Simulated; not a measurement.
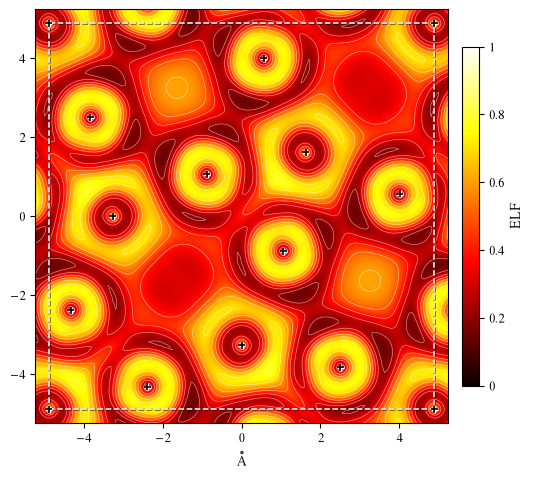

The electron localisation function on a plane through atoms (crosses mark nuclei in the plane).

These are results of an electronic-structure code, DFT PBEsol, scalar-relativistic, plane waves, PAW, not measurements.

Candidates:
A. SnS, a = 5.74 Å, b = 5.74 Å, c = 5.74 Å, α = 90.00°, β = 90.00°, γ = 90.00°. Space group Fm-3m.
B. Si3Mo5, a = 9.78 Å, b = 9.78 Å, c = 4.98 Å, α = 90.00°, β = 90.00°, γ = 90.00°. Space group I4/mcm; changed on purpose from its base cell (volume × 1.06, shape and atoms relaxed); computed pressure about −13 GPa in this cell; computed without spin polarisation.
C. Sn4S4Cl (slab), a = 4.06 Å, b = 5.74 Å, c = 25.09 Å, α = 90.00°, β = 90.00°, γ = 90.00°. Relaxed with some atoms or directions held in place (force components of up to 1.3 eV/Å remain); the program warned that a starting moment wasn't kept; spin-polarised, but the moments vanished.

Which candidate gave the map?

Candidate B: Si3Mo5 on the (001) plane of the conventional cell, which holds Si and Mo. Si–Mo (2.57 Å): the ELF peaks at about 0.75 in the valence shell of Si, 0.9 Å from its nucleus, and is about 0.40 at the midpoint. Si–Mo (2.61 Å): the ELF peaks at about 0.65 in the valence shell of Si, 0.9 Å from its nucleus, and is about 0.35 at the midpoint.

Wall times: PBEsol cell relaxation (2 atoms), 6 s on one thread of Arm Neoverse V2; PBEsol fixed-volume relaxation (16 atoms), 2.3 min on 4 threads of Intel Xeon Platinum 8259CL (Skylake/Cascade Lake); PBEsol relaxation (9 atoms), 4.4 min on 4 threads of Intel Xeon Platinum 8259CL (Skylake/Cascade Lake). Each time covers all that its run computed. The hosts were shared, so the times are rough. The program was a development build.
